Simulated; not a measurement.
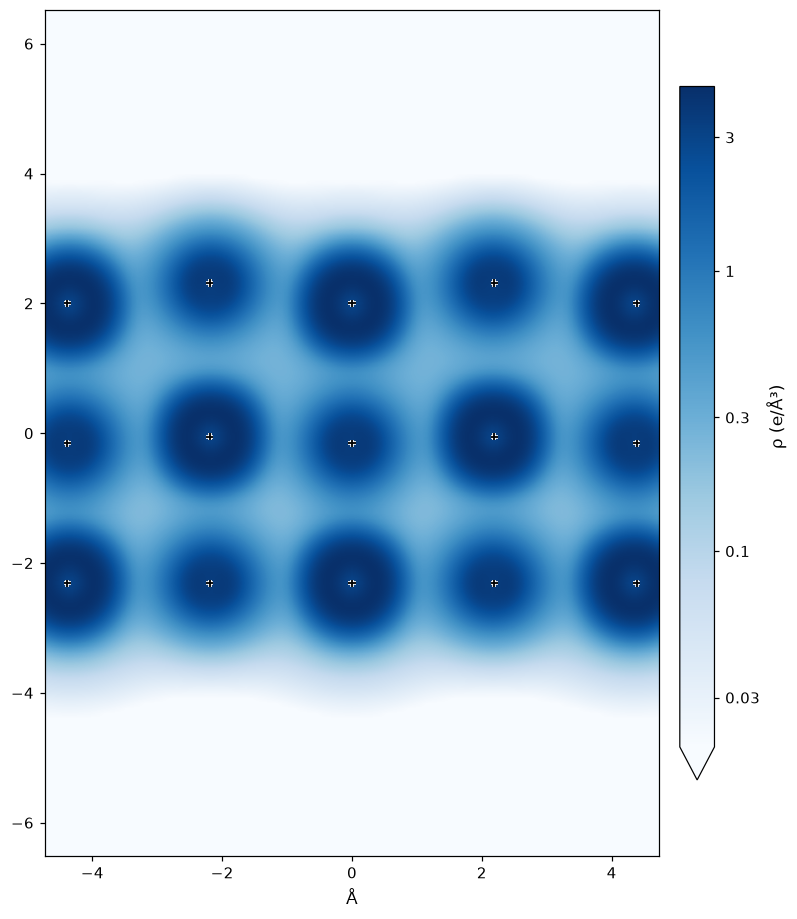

The valence pseudo-density on a plane through atoms (crosses mark nuclei in the plane).

Method: DFT PBE+D3(BJ), scalar-relativistic, plane waves, PAW.

Candidates:
A. TaN (slab), a = 6.20 Å, b = 6.20 Å, c = 20.39 Å, α = 90.00°, β = 90.00°, γ = 90.00°. Relaxed with some atoms held in place (force components of up to 0.9 eV/Å remain on those).
B. KCl (slab), a = 8.86 Å, b = 8.86 Å, c = 22.26 Å, α = 90.00°, β = 90.00°, γ = 90.00°. 
C. P8N (slab), a = 3.32 Å, b = 4.17 Å, c = 26.26 Å, α = 90.00°, β = 90.00°, γ = 90.00°. Computed without spin polarisation.

**Which system is this?**

Candidate A: TaN on the (11̄0) plane of the calculation cell, a cut from vacuum to vacuum, which holds Ta and N. Ta–N (2.16 Å): the density is about 0.63 e/Å³ at the midpoint. Ta–Ta (3.00 Å): ρ is about 0.27 e/Å³ halfway.

Run times: 3 timed runs behind this (PBE+D3(BJ) relaxation; inputs of 9 to 24 atoms) needed 28 s to 7.8 min of wall time each, on 1 to 4 threads of Arm Neoverse V1. The hosts were shared, so the times are rough. The program was a development build.
